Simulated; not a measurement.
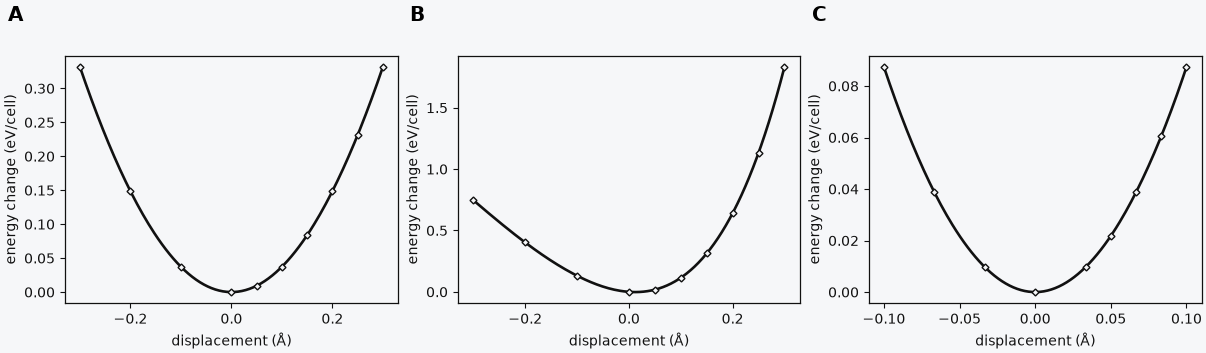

Each panel shows the energy change against displacement for one of these solids: MgO₂, R-3m (No. 166), 10.4 Å³/atom, direction [0.0, 0.0, 1.0], moved atom 5; Si₂Mo, P6_222 (No. 180), 13.2 Å³/atom, direction [0.70711, -0.70711, 0.0], moved atom 7; Ta, Fm-3m (No. 225), 18.8 Å³/atom, direction [-0.70711, -0.70711, 0.0], moved atom 1.

Calculation: one atom of a crystal moved along a line, all else fixed, by plane-wave density functional theory with PAW datasets, free energies less that of the undisturbed cell, pressure positive in compression; scalar-relativistic. Level: PBEsol, no spin polarisation.

Question: Match the panels to the solids.

Answer: A is Ta (energy change from 0.0000 eV/cell to 0.3316 eV/cell); B is MgO₂ (energy change from 0.00 eV/cell to 1.83 eV/cell); C is Si₂Mo (energy change from 0.0000 eV/cell to 0.0874 eV/cell).

For MgO₂, limits of the calculation: reference crystal is not relaxed.

For Ta, limits of the calculation: reference crystal is not relaxed.

Time and hardware: 23 of the runs behind this (PBEsol single point; inputs of 8 to 12 atoms) needed 18 s to 2.7 min of wall time each (median 34 s), on 2 threads of Intel Xeon at 2.5 GHz (Skylake/Cascade Lake). The hosts were shared, so the times are rough. The program was a development build.
